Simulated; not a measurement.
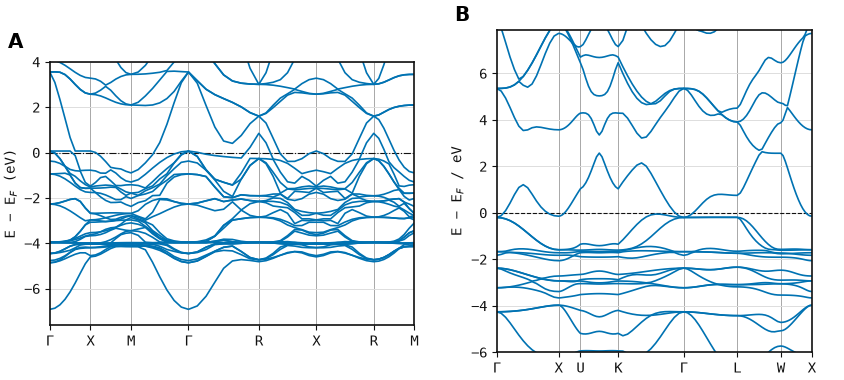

Two computed band structures (energies from the Fermi level, put mid-gap where there is a gap).

### Match each plot to its system.
1. LuPd₃, space group Pm-3m (No. 221), 4 atoms in the cell; LDA, the program
2. Cu₂Se, space group F-43m (No. 216), 3 atoms in the cell; LDA, the program

A is 1 (LuPd₃: metal, path Γ–X–M–Γ–R–X–R–M); B is 2 (Cu₂Se: metal, path Γ–X–U–K–Γ–L–W–X).

Run times: of two timed runs behind this, the shorter needed 86 s of wall time and the longer 2.2 min, on one thread of Arm Neoverse V1 or Arm Neoverse V2. Shared hosts; development build.
